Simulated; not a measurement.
One cell, run at 4 values of the k-point mesh.
The run: ZrS (Fm-3m, 2 atoms in the cell), by DFT, PBE, all-electron LAPW, scalar-relativistic; cutoff 228.61 eV, Fermi–Dirac smearing of 0.03 eV.
ΔE is the free energy less its value at the densest setting, 13×13×13.
Dashed lines or grey bands mark the tolerance: 1 meV/atom.
On logarithmic panels, open markers lie below the reference value and filled ones above.
Values: 3×3×3, 4×4×4, 7×7×7 and 13×13×13.

**How do the results converge (to 1 meV/atom)?**

The free energy at the last setting but one, 7×7×7, is still more than 1 meV/atom from the densest setting's value, so the scan doesn't show it converged. It is off by 100 meV/atom at 3×3×3, 6.9 meV/atom at 4×4×4 and 1.4 meV/atom at 7×7×7.

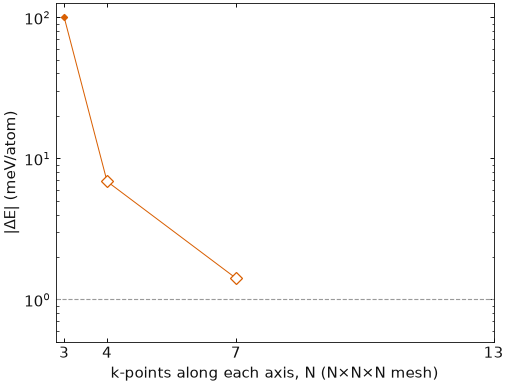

Cost: 4 timed runs behind this (inputs of 2 atoms) took 0.92 to 5.7 s of wall time each, on one thread of AMD EPYC 9R45 (Zen 5). The hosts were shared, and the program was a development build.
